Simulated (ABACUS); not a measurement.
# Electronic-structure run of BP (part 1 of 2)

BP (F-43m, 2 atoms in the cell), computed with Kohn-Sham DFT of a periodic cell, PBE, SSSP 1.3 efficiency PBE, no spin polarisation (ABACUS 3.10.1).

The structure derives from an entry of the Crystallography Open Database.

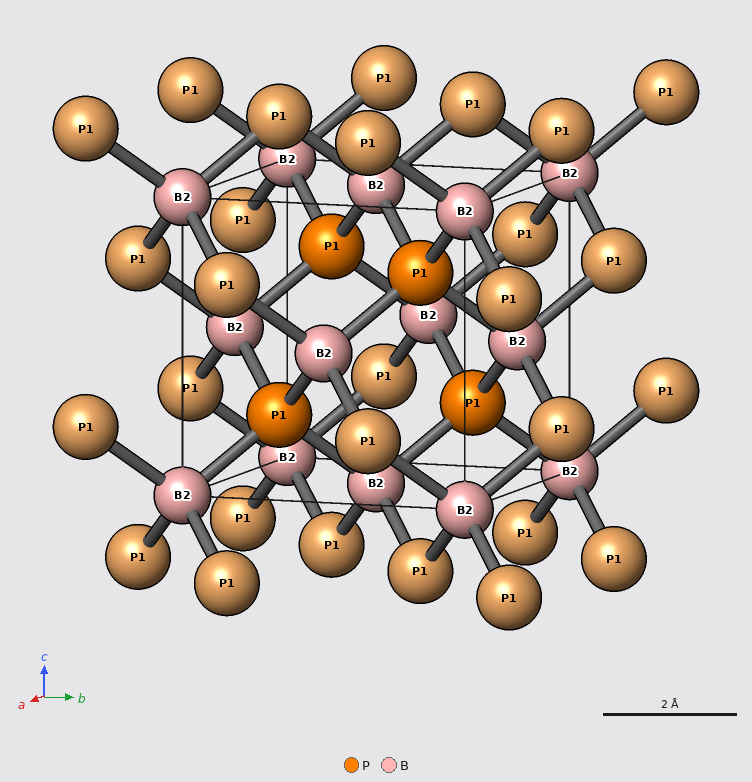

**Figure 1.** The input geometry (ball-and-stick view of the cell 4 times as large as that of the calculation, set on its symmetry axes, seen slightly off an axis; neighbours outside the cell are drawn fainter; atoms are numbered from 1 in the order of the input).

**Input file**
```python
"""ABACUS run from a structure file: ASE reads it, the script writes STRU, KPT and INPUT."""
import re
import subprocess
import spglib
from ase import Atoms
from ase.io import read
from ase.units import Bohr

atoms = read("BP.cif")
cell, frac, numbers = spglib.standardize_cell((atoms.cell[:], atoms.get_scaled_positions(), atoms.numbers), to_primitive=True, symprec=1e-4)
atoms = Atoms(numbers=numbers, cell=cell, scaled_positions=frac, pbc=True)  # the primitive cell
atoms = atoms[(-atoms.numbers).argsort(kind="stable")]  # ABACUS lists atoms element by element
pseudo = {'P': 'P.pbe-n-rrkjus_psl.1.0.0.UPF', 'B': 'b_pbe_v1.4.uspp.F.UPF'}
orbital = {}
magmoms = None
kmesh = [8, 8, 8]
params = {
    'suffix': 'BP',
    'calculation': 'scf',
    'basis_type': 'pw',
    'pseudo_dir': './',
    'symmetry': 1,
    'dft_functional': 'pbe',
    'ecutwfc': 55,
    'pseudo_rcut': 10,
    'nspin': 1,
    'nbands': 14,
    'ks_solver': 'dav',
    'smearing_method': 'fd',
    'smearing_sigma': 0.00367493,
    'scf_thr': 1e-08,
    'scf_nmax': 100,
    'mixing_type': 'broyden',
    'mixing_beta': 0.7,
    'cal_force': 1,
    'cal_stress': 1,
    'ecutrho': 440,
    'out_chg': 1,
    'kpar': 4,
}

symbols = atoms.get_chemical_symbols()
elements = list(dict.fromkeys(symbols))
lines = ["ATOMIC_SPECIES"] + [f"{e} {atoms.get_masses()[symbols.index(e)]:.4f} {pseudo[e]}" for e in elements]
if orbital:
    lines += ["", "NUMERICAL_ORBITAL"] + [orbital[e] for e in elements]
lines += ["", "LATTICE_CONSTANT", f"{1 / Bohr:.10f}", "", "LATTICE_VECTORS"]
lines += [" ".join(f"{x:.10f}" for x in v) for v in atoms.cell]
lines += ["", "ATOMIC_POSITIONS", "Direct"]
for e in elements:
    lines += ["", e, "0.0", str(symbols.count(e))]
    for i, p in enumerate(atoms.get_scaled_positions(wrap=False)):
        if symbols[i] == e:
            mag = "" if magmoms is None else " mag " + " ".join(str(x) for x in (magmoms[i] if isinstance(magmoms[i], list) else [magmoms[i]]))
            lines.append(" ".join(f"{x:.10f}" for x in p) + " 1 1 1" + mag)
open("STRU", "w").write("\n".join(lines) + "\n")
open("KPT", "w").write("K_POINTS\n0\nGamma\n%d %d %d 0 0 0\n" % tuple(kmesh))
open("INPUT", "w").write("INPUT_PARAMETERS\n" + "".join(f"{k:<20s}{v}\n" for k, v in params.items()))

done = subprocess.run(['mpirun', '-np', '4', 'abacus'])
if done.returncode:
    raise SystemExit(done.returncode)
log = open("OUT.BP/running_scf.log").read()
print("final energy (eV):", re.findall(r"FINAL_ETOT_IS (\S+)", log))
```

**File BP.cif**
```
data_BP
_cell_length_a 4.53800000
_cell_length_b 4.53800000
_cell_length_c 4.53800000
_cell_angle_alpha 90.00000000
_cell_angle_beta 90.00000000
_cell_angle_gamma 90.00000000
_space_group_name_H-M_alt 'F-43m'
_space_group_name_Hall 'F -4 2 3'
_space_group_IT_number 216
loop_
_space_group_symop_operation_xyz
'x,y,z'
'y,-x,-z'
'-x,-y,z'
'-y,x,-z'
'x,-y,-z'
'y,x,z'
'-x,y,-z'
'-y,-x,z'
'z,x,y'
'-z,y,-x'
'z,-x,-y'
'-z,-y,x'
'-z,x,-y'
'z,y,x'
'-z,-x,y'
'z,-y,-x'
'y,z,x'
'-x,-z,y'
'-y,z,-x'
'x,-z,-y'
'-y,-z,x'
'x,z,y'
'y,-z,-x'
'-x,z,-y'
'x,y+1/2,z+1/2'
'y,-x+1/2,-z+1/2'
'-x,-y+1/2,z+1/2'
'-y,x+1/2,-z+1/2'
'x,-y+1/2,-z+1/2'
'y,x+1/2,z+1/2'
'-x,y+1/2,-z+1/2'
'-y,-x+1/2,z+1/2'
'z,x+1/2,y+1/2'
'-z,y+1/2,-x+1/2'
'z,-x+1/2,-y+1/2'
'-z,-y+1/2,x+1/2'
'-z,x+1/2,-y+1/2'
'z,y+1/2,x+1/2'
'-z,-x+1/2,y+1/2'
'z,-y+1/2,-x+1/2'
'y,z+1/2,x+1/2'
'-x,-z+1/2,y+1/2'
'-y,z+1/2,-x+1/2'
'x,-z+1/2,-y+1/2'
'-y,-z+1/2,x+1/2'
'x,z+1/2,y+1/2'
'y,-z+1/2,-x+1/2'
'-x,z+1/2,-y+1/2'
'x+1/2,y,z+1/2'
'y+1/2,-x,-z+1/2'
'-x+1/2,-y,z+1/2'
'-y+1/2,x,-z+1/2'
'x+1/2,-y,-z+1/2'
'y+1/2,x,z+1/2'
'-x+1/2,y,-z+1/2'
'-y+1/2,-x,z+1/2'
'z+1/2,x,y+1/2'
'-z+1/2,y,-x+1/2'
'z+1/2,-x,-y+1/2'
'-z+1/2,-y,x+1/2'
'-z+1/2,x,-y+1/2'
'z+1/2,y,x+1/2'
'-z+1/2,-x,y+1/2'
'z+1/2,-y,-x+1/2'
'y+1/2,z,x+1/2'
'-x+1/2,-z,y+1/2'
'-y+1/2,z,-x+1/2'
'x+1/2,-z,-y+1/2'
'-y+1/2,-z,x+1/2'
'x+1/2,z,y+1/2'
'y+1/2,-z,-x+1/2'
'-x+1/2,z,-y+1/2'
'x+1/2,y+1/2,z'
'y+1/2,-x+1/2,-z'
'-x+1/2,-y+1/2,z'
'-y+1/2,x+1/2,-z'
'x+1/2,-y+1/2,-z'
'y+1/2,x+1/2,z'
'-x+1/2,y+1/2,-z'
'-y+1/2,-x+1/2,z'
'z+1/2,x+1/2,y'
'-z+1/2,y+1/2,-x'
'z+1/2,-x+1/2,-y'
'-z+1/2,-y+1/2,x'
'-z+1/2,x+1/2,-y'
'z+1/2,y+1/2,x'
'-z+1/2,-x+1/2,y'
'z+1/2,-y+1/2,-x'
'y+1/2,z+1/2,x'
'-x+1/2,-z+1/2,y'
'-y+1/2,z+1/2,-x'
'x+1/2,-z+1/2,-y'
'-y+1/2,-z+1/2,x'
'x+1/2,z+1/2,y'
'y+1/2,-z+1/2,-x'
'-x+1/2,z+1/2,-y'
loop_
_atom_site_label
_atom_site_type_symbol
_atom_site_symmetry_multiplicity
_atom_site_Wyckoff_symbol
_atom_site_fract_x
_atom_site_fract_y
_atom_site_fract_z
_atom_site_occupancy
P1 P 4 c 0.2500000000 0.2500000000 0.2500000000 1
B1 B 4 a 0.0000000000 0.0000000000 0.0000000000 1
```

**File INPUT**
```
INPUT_PARAMETERS
suffix              BP
calculation         scf
basis_type          pw
pseudo_dir          ./
symmetry            1
dft_functional      pbe
ecutwfc             55
pseudo_rcut         10
nspin               1
nbands              14
ks_solver           dav
smearing_method     fd
smearing_sigma      0.00367493
scf_thr             1e-08
scf_nmax            100
mixing_type         broyden
mixing_beta         0.7
cal_force           1
cal_stress          1
ecutrho             440
out_chg             1
kpar                4
```

**File STRU**
```
ATOMIC_SPECIES
P 30.9738 P.pbe-n-rrkjus_psl.1.0.0.UPF
B 10.8100 b_pbe_v1.4.uspp.F.UPF

LATTICE_CONSTANT
1.8897261258

LATTICE_VECTORS
0.0000000000 2.2690000000 2.2690000000
2.2690000000 0.0000000000 2.2690000000
2.2690000000 2.2690000000 0.0000000000

ATOMIC_POSITIONS
Direct

P
0.0
1
0.2500000000 0.2500000000 0.2500000000 1 1 1

B
0.0
1
0.0000000000 0.0000000000 -0.0000000000 1 1 1
```

**File KPT**
```
K_POINTS
0
Gamma
8 8 8 0 0 0
```

Launch command:
```bash
OMP_NUM_THREADS=1 python run_abacus.py > log
```

**Output**
```
ABACUS v3.10.1

               Atomic-orbital Based Ab-initio Computation at UStc

 ------------------------------------------------------------------------------------

 READING GENERAL INFORMATION
                           global_out_dir = OUT.BP/
                           global_in_card = INPUT
                               pseudo_dir = ./
                              orbital_dir =
                                    DSIZE = 4
                                    GSIZE = 1

 READING UNITCELL INFORMATION
                                    ntype = 2
                  lattice constant (Bohr) = 1.88973
              lattice constant (Angstrom) = 1

 READING ATOM TYPE 1
                               atom label = P
                      L=0, number of zeta = 1
                      L=1, number of zeta = 1
                      L=2, number of zeta = 1
             number of atom for this type = 1

 READING ATOM TYPE 2
                               atom label = B
                      L=0, number of zeta = 1
                      L=1, number of zeta = 1
                      L=2, number of zeta = 1
             number of atom for this type = 1

                        TOTAL ATOM NUMBER = 2
DIRECT COORDINATES
    atom                   x                   y                   z     mag                  vx                  vy                  vz
taud_P1            0.2500000000        0.2500000000        0.2500000000  0.0000        0.0000000000        0.0000000000        0.0000000000
taud_B1            0.0000000000        0.0000000000        0.0000000000  0.0000        0.0000000000        0.0000000000        0.0000000000

                          Volume (Bohr^3) = 157.663
                             Volume (A^3) = 23.3632

 Lattice vectors: (Cartesian coordinate: in unit of a_0)
                   +0              +2.269              +2.269
               +2.269                  +0              +2.269
               +2.269              +2.269                  +0
 Reciprocal vectors: (Cartesian coordinate: in unit of 2 pi/a_0)
            -0.220361           +0.220361           +0.220361
            +0.220361           -0.220361           +0.220361
            +0.220361           +0.220361           -0.220361
 The esolver type has been set to : ksdft_pw

                PAO radial cut off (Bohr) = 10

 Read in pseudopotential file is P.pbe-n-rrkjus_psl.1.0.0.UPF
                     pseudopotential type = USPP
          exchange-correlation functional = PBE
                 nonlocal core correction = 1
                        valence electrons = 5
                                     lmax = 2
                           number of zeta = 2
                     number of projectors = 6
                           L of projector = 0
                           L of projector = 0
                           L of projector = 1
                           L of projector = 1
                           L of projector = 2
                           L of projector = 2
                PAO radial cut off (Bohr) = 10

 Read in pseudopotential file is b_pbe_v1.4.uspp.F.UPF
                     pseudopotential type = US
          exchange-correlation functional = PBE
                 nonlocal core correction = 1
                        valence electrons = 3
                                     lmax = 1
                           number of zeta = 2
                     number of projectors = 4
                           L of projector = 0
                           L of projector = 0
                           L of projector = 1
                           L of projector = 1
     initial pseudo atomic orbital number = 8

 SETUP THE ELECTRONS NUMBER
             electron number of element P = 5
       total electron number of element P = 5
             electron number of element B = 3
       total electron number of element B = 3
            AUTOSET number of electrons:  = 8
                           occupied bands = 4
                                   NBANDS = 14
                                   NLOCAL = 18

 SETUP THE PLANE WAVE BASIS
 energy cutoff for charge/potential (unit:Ry) = 220
            fft grid for charge/potential = [ 30, 30, 30 ]
                        fft grid division = [ 1, 1, 1 ]
        big fft grid for charge/potential = [ 45, 45, 45 ]
                                     nbxx = 91125
                                     nrxx = 27000

 SETUP PLANE WAVES FOR CHARGE/POTENTIAL
                    number of plane waves = 8657
                         number of sticks = 559

 PARALLEL PW FOR CHARGE/POTENTIAL
     PROC   COLUMNS(POT)             PW
        1            559           8657
 --------------- sum -------------------
        1            559           8657
                            number of |g| = 139
                                  max |g| = 19.8121
                                  min |g| = 0

 energy cutoff for dense charge/potential (unit:Ry) = 440
      fft grid for dense charge/potential = [ 45, 45, 45 ]
                                     nrxx = 91125

 SETUP PLANE WAVES FOR dense CHARGE/POTENTIAL
                    number of plane waves = 24597
                         number of sticks = 1123

 PARALLEL PW FOR dense CHARGE/POTENTIAL
     PROC   COLUMNS(POT)             PW
        1           1123          24597
 --------------- sum -------------------
        1           1123          24597
                            number of |g| = 276
                                  max |g| = 39.7699
                                  min |g| = 0

----------- Double Check Mixing Parameters Begin ------------
mixing_type: broyden
mixing_beta: 0.7
mixing_gg0: 1
mixing_gg0_min: 0.1
mixing_ndim: 8
----------- Double Check Mixing Parameters End ------------

 LATTICE VECTORS: (CARTESIAN COORDINATE: IN UNIT OF A0)
                   +0              +2.269              +2.269
               +2.269                  +0              +2.269
               +2.269              +2.269                  +0
                       right hand lattice = 1
                                   NORM_A = 3.20885
                                   NORM_B = 3.20885
                                   NORM_C = 3.20885
                           ALPHA (DEGREE) = 60
                           BETA  (DEGREE) = 60
                           GAMMA (DEGREE) = 60

 The lattice vectors have been changed (STRU_SIMPLE.cif)

(for optimal symmetric configuration:)
                             BRAVAIS TYPE = 3
                     BRAVAIS LATTICE NAME = 03. Cubic F (face-centered)
                                    ibrav = 3
                                    IBRAV = 3
                                  BRAVAIS = FACE CENTERED CUBIC
                       LATTICE CONSTANT A = 4.538
Original cell was already a primitive cell.
                        ROTATION MATRICES = 48
              PURE POINT GROUP OPERATIONS = 24
                   SPACE GROUP OPERATIONS = 24
                                       C2 = 3
                                       C3 = 8
                                       C4 = 0
                                       C6 = 0
                                       S1 = 6
                                       S3 = 0
                                       S4 = 6
                                       S6 = 0
                              POINT GROUP = T_d
                                       C2 = 3
                                       C3 = 8
                                       C4 = 0
                                       C6 = 0
                                       S1 = 6
                                       S3 = 0
                                       S4 = 6
                                       S6 = 0
               POINT GROUP IN SPACE GROUP = T_d
```
